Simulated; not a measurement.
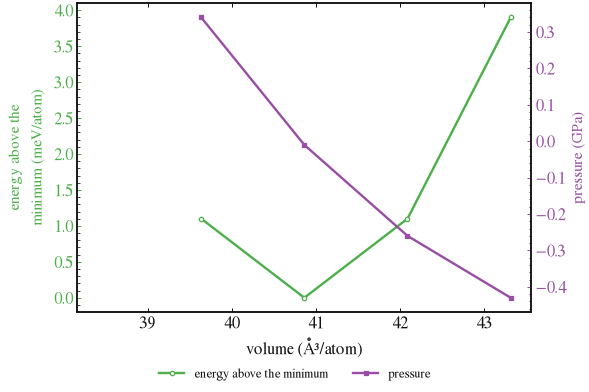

The figure shows the energy above the minimum and pressure against volume for I, space group I4/mmm (No. 139).

Cell as given: a = 4.537 Å, b = 4.537 Å, c = 4.537 Å, α = 138.31°, β = 138.31°, γ = 60.42°; 1 atom.

Method: third-order Birch-Murnaghan fit to density functional energies at scaled volumes of the given relaxed cell, shape and atoms relaxed at each volume (as far as symmetry leaves them free); energies count from the fitted minimum; plane waves with PAW datasets, Γ-centred k mesh. Level: r2SCAN, no spin polarisation.

wave cutoff 500 eV; k mesh 18×18×18; occupations Gaussian; smearing width 0.1 eV.

The point at volume 38.412 Å³/atom is left out of the plot. What does the calculation give there?

| volume (Å³/atom) | energy above the minimum (meV/atom) | pressure (GPa) |
| --- | --- | --- |
| 38.412 | 5.3 | 0.80 |

Note: no spin polarisation, a magnetic state may lie lower; pressure derivative unusual.

Wall-clock times, where recorded: r2SCAN cell relaxation, 74 s; r2SCAN fixed-volume relaxation (4 runs), 1.9 to 2.3 min each. They ran on one thread of Arm Neoverse V2. The times give a sense of scale, and aren't a controlled comparison. The hosts were shared with other jobs. The program was a development build.
